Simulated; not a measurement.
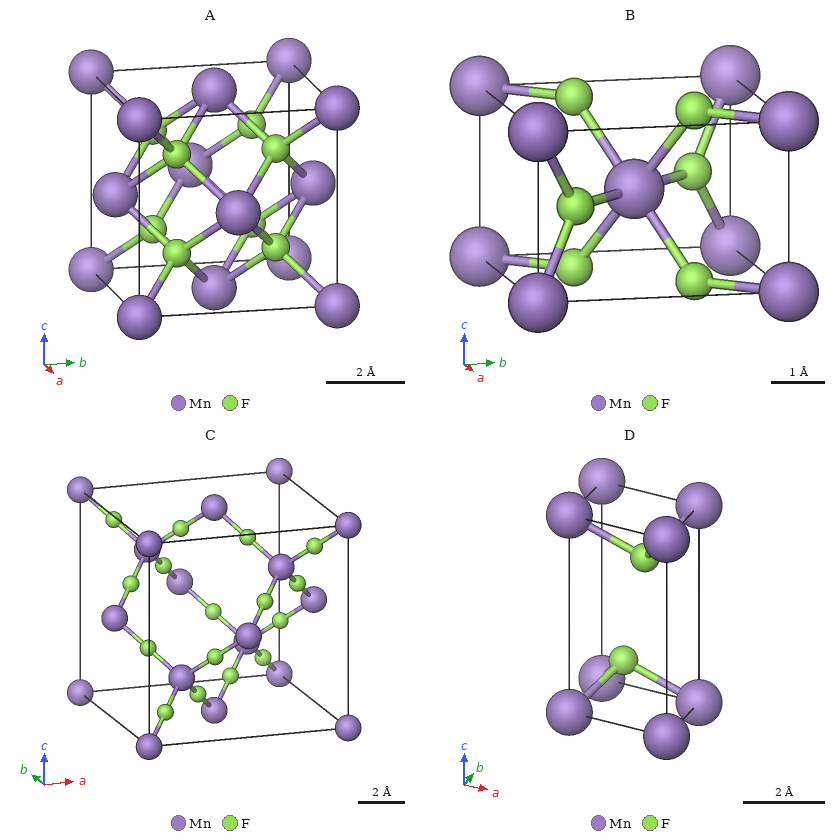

Four structures of MnF$_{2}$, each relaxed to rest (conventional cells in solid outline, small ones repeated, each panel with its own scale). Method: DFT PBE, scalar-relativistic, plane waves, PAW, with collinear spins.

> Name the structure in each panel.

A: fluorite (CaF₂ type), Fm-3m; B: rutile, P4_2/mnm; C: 24 atoms a cell on a face-centred cubic lattice, Fd-3m; D: cadmium iodide (CdI₂, 1T) type, P-3m1.

> Rank them by energy, lowest first.

B, then A (+61 meV/atom), D (+75 meV/atom) and C (+86 meV/atom), energies at zero smearing.

> Collect the results in a table.

| panel | structure | E − E(lowest) (meV/atom) | volume (Å³/atom) | gap (eV) |
| --- | --- | --- | --- | --- |
| B | P4_2/mnm | 0 | 13.6 | 1.19 |
| A | Fm-3m | 61 | 12.0 | 1.92 |
| D | P-3m1 | 75 | 16.3 | 1.87 |
| C | Fd-3m | 86 | 32.1 | 2.85 |

Some of these may be structure types tried for this composition rather than known phases, and the most stable form need not be among them. Gaps are taken on the k-mesh, the band path or extra points of each run.

Time and hardware: 4 timed runs behind this (inputs of 3 to 6 atoms) took 19 to 94 s of wall time each, on one thread of various AMD EPYC, Arm Neoverse and Intel Xeon processors. The hosts were shared, so the times are rough. The program was a development build.
